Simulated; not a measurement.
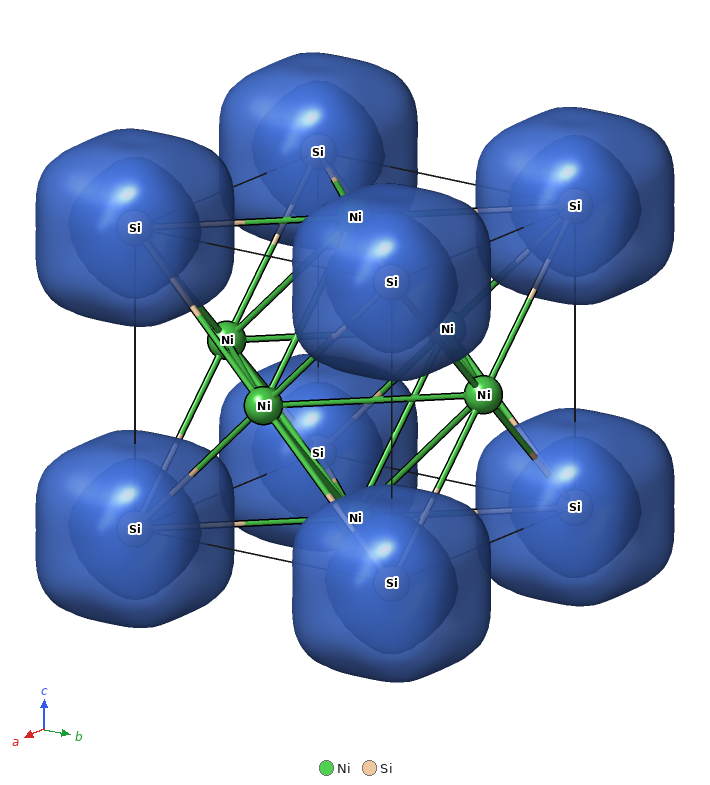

Figure 1: SiNi$_{3}$. Isosurface of the ELF at 0.55 (blue), seen at an oblique angle. Only the valence region is drawn (cores and ρ < 0.01 e/Å³ removed). Sticks mark near contacts.

Space group Pm-3m; computed pressure about −3 GPa in this cell; the program warned that a starting moment wasn't kept; spin-polarised, but the moments vanished.

Theory: Kohn-Sham DFT of a periodic cell, revPBE, built-in PAW.

In a PAW calculation such maps are meaningful between the atoms, not at the nuclei.

The calculation's input:

```
crystal:
  lattice:
    - [3.542, 0.0, 0.0]
    - [0.0, 3.542, 0.0]
    - [0.0, 0.0, 3.542]
  atoms:
    - { symbol: Ni, position: [0.5, 0.5, 0.0], spin: 1.0 }
    - { symbol: Ni, position: [0.5, 0.0, 0.5], spin: 1.0 }
    - { symbol: Ni, position: [0.0, 0.5, 0.5], spin: 1.0 }
    - { symbol: Si, position: [0.0, 0.0, 0.0] }
hamiltonian:
  xc: revpbe
  pseudopotentials: { kind: paw }
magnetization:
  spin_polarized: true
kpoints:
  mp_grid: { grid: [4, 4, 4] }
  band_path:
    path:
      - [[0.0, 0.0, 0.0], [0.0, 0.5, 0.0], [0.5, 0.5, 0.0], [0.0, 0.0, 0.0], [0.5, 0.5, 0.5], [0.0, 0.5, 0.0]]
      - [[0.5, 0.5, 0.0], [0.5, 0.5, 0.5]]
    npoints: 14
scf:
  occupations: { method: fermi_dirac, width: 0.05 }
  n_extra_bands: 10
output:
  forces: true
  stress: true
  eigenvalues: true
  fatbands: true
  write_density: true
  write_potential: true
  elf: true
  volumetric_format: npy
```

Command:

```sh
dft run input.yaml --threads 2 --pin off --max-ram 5632MiB --backend cpu --events-out ev --progress --plain --runs-dir out
```

Below, planes, directions and counts refer to the conventional cell (a = 3.54 Å, b = 3.54 Å, c = 3.54 Å, α = 90.00°, β = 90.00°, γ = 90.00°).

### Where are the electrons localised?

The surface consists of one region wrapped around Si (its valence shell), counted in one cell of 4 atoms. Regions shared between cells count once.

Values along some short contacts:
Ni–Ni (2.50 Å): the ELF is about 0.25 at the midpoint; no shared electron pair shows on this line. Si–Ni (2.50 Å): the ELF peaks at about 0.65 in the valence shell of Si, 0.9 Å from its nucleus, and is about 0.40 at the midpoint.

### Metal or insulator at this level of theory?

It is gapless in this calculation (a metal or semimetal).

The revPBE band structure behind this (4 atoms in its input) took 6.5 s of wall time on 2 threads of Arm Neoverse V2, with a peak memory of 0.37 GiB. The host was shared, so the time is rough. The program was a development build.
